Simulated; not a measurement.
System: substitution (removed Si, added Zn) in Si.

Structure:
```xyz
2
Lattice="0.0000 2.7350 2.7350 2.7350 0.0000 2.7350 2.7350 2.7350 0.0000" Properties=species:S:1:pos:R:3 pbc="T T T"
Si    4.1025    4.1025    4.1025
Si    2.7350    2.7350    2.7350
```

Computed with an electronic-structure code: charge states of a point defect in a periodic supercell, each relaxed, energies over the elements' standard states with the Fermi level at the host's valence band top, point-charge and potential alignment terms added, no band filling term, levels over that top; plane waves with PAW datasets; energies extrapolated to zero smearing. Level: PBE, allowed.

- host atoms in supercell: 32
- wave cutoff: 420 eV
- k mesh: 2×2×2
- occupations: Gaussian
- smearing width: 0.01 eV
- k shift: (0.5, 0.5, 0.5) (mesh steps)
- start displacement: 0.06 Å
- defect kind: substitution
- removed element: Si
- added element: Zn
- defect place: (0.75, 0.75, 0.75) (fraction of the host cell vector)
- host gap: 0.608 eV
- static dielectric xx yy zz: (12.98, 12.98, 12.98)

Describe the result: the formation energy of each charge state against the Fermi level.

The stable charge changes at 0.40 eV (−1/−2) above the valence band top. Of the charges run, the lowest is −1 at the valence band top, −1 at mid-gap and −2 at the conduction band bottom, 0.61 eV higher. With the Fermi level at mid-gap the formation energy is 1.7 eV against the elements' standard states.

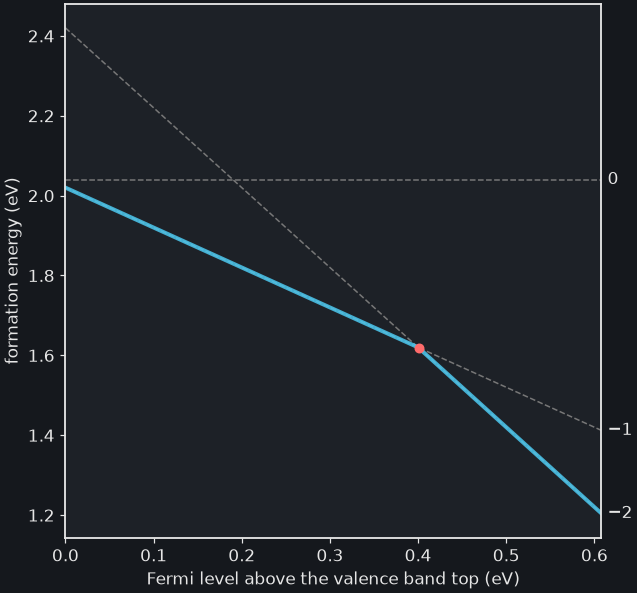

The thick line follows the lowest charge state; the axis spans the host's computed gap.

Limits of the calculation: charged cell in a neutralising background; coarse k mesh; fractional moment from partly filled bands; narrow smearing for a metal; potential alignment in doubt; random start near the defect, other minima possible; small supercell.

Wall times with 32 atoms in the input: PBE single point, 19 s; PBE relaxation (3 runs), 64 s to 15 min each. They ran on 4 threads of Intel Xeon at 2.1 GHz (Emerald Rapids). Launch command: `dft run input.yaml --threads 4 --pin off --max-ram 8192MiB --backend cpu --events-out ev --progress --plain --runs-dir out`. The times give a sense of scale, and aren't a controlled comparison. The machines were shared, and the program was a development build.
